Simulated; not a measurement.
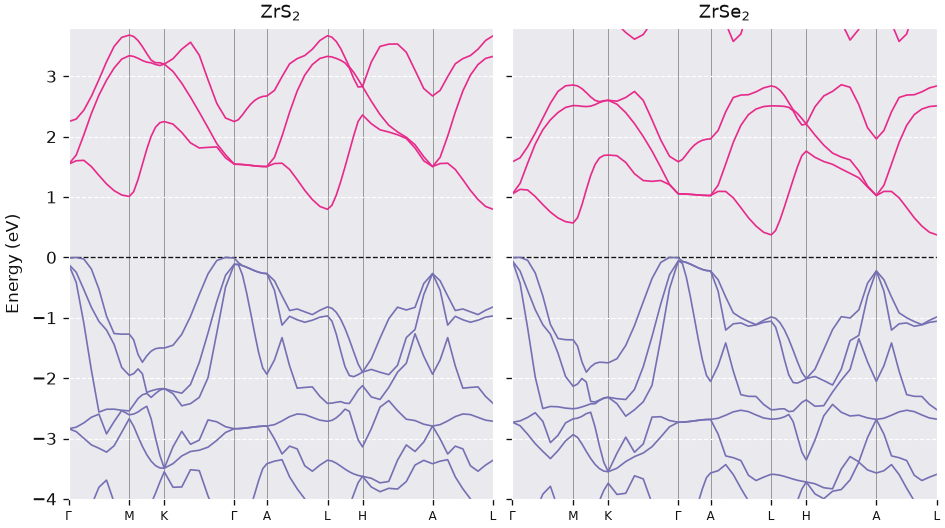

Band structures of two compounds with space group P-3m1 and 3 atoms in the cell that differ in one element, each in its own cell. Zero is the valence-band top, or the Fermi level for a metal. Computed with an electronic-structure code: DFT, PBE, all-electron LAPW, scalar-relativistic, no spin polarisation.

What does putting Se in place of S do to the gap?

Answer. Gaps along the path: ZrS2 0.80 eV (indirect), at 22.3 Å³ per atom; ZrSe2 0.37 eV (indirect), at 25.8 Å³ per atom. Going from S to the heavier Se narrows the gap by 0.42 eV.

Of two timed runs behind this (inputs of 3 atoms), the shorter took 21 s of wall time and the longer 28 s, on one thread (processor not recorded). The program was a development build.
